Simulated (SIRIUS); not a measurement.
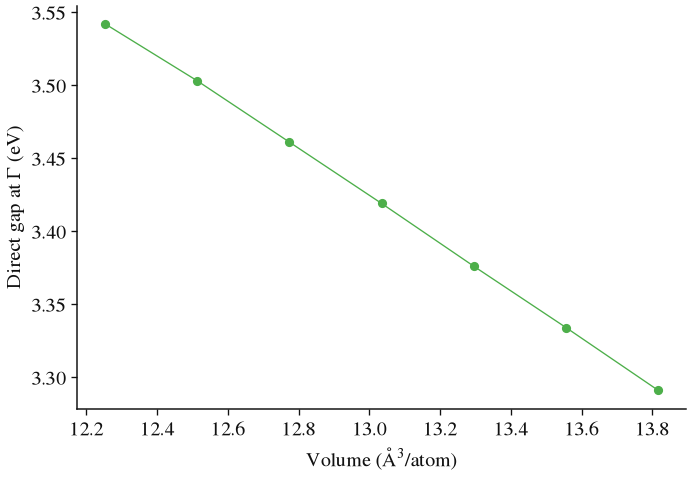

Direct gap at Γ.

System: fluorite-type CdF₂, space group Fm-3m (No. 225), 3 atoms in the primitive cell. The cell is scaled uniformly. Method: PBEsol, all-electron FP-LAPW, no spin polarisation, no spin-orbit coupling, 9×9×9 k mesh (SIRIUS 7.12.0).

Q: How does this gap move from 12.25 Å³/atom to 13.82 Å³/atom?

A: Γ falls by 0.25 eV.

Q: What is the deformation potential dE/d ln V?

A: A straight line against ln V has a slope of −2.1 eV at Γ.

The values:
```csv
volume,Γ (eV)
12.25 Å³/atom,3.54
12.51 Å³/atom,3.50
12.77 Å³/atom,3.46
13.03 Å³/atom,3.42
13.30 Å³/atom,3.38
13.56 Å³/atom,3.33
13.82 Å³/atom,3.29
```

The smallest gap over all k points computed is 3.17, 3.10, 3.03, 2.96, 2.89, 2.82 and 2.76 eV in turn; it lies up to 0.53 eV under the lowest value plotted. LDA, GGA and most meta-GGA functionals understate gaps. A mesh with an odd division misses points of the zone boundary, where a smaller gap can lie.

Wall-clock times with 3 atoms in the input: PBEsol equation of state (6 runs), 1.8 to 2 min each; PBEsol single point, 2.1 min. They ran on one thread of Intel Xeon Platinum 8488C (Sapphire Rapids). Each time covers all that its run computed. The hosts were shared with other jobs, which can slow a run.
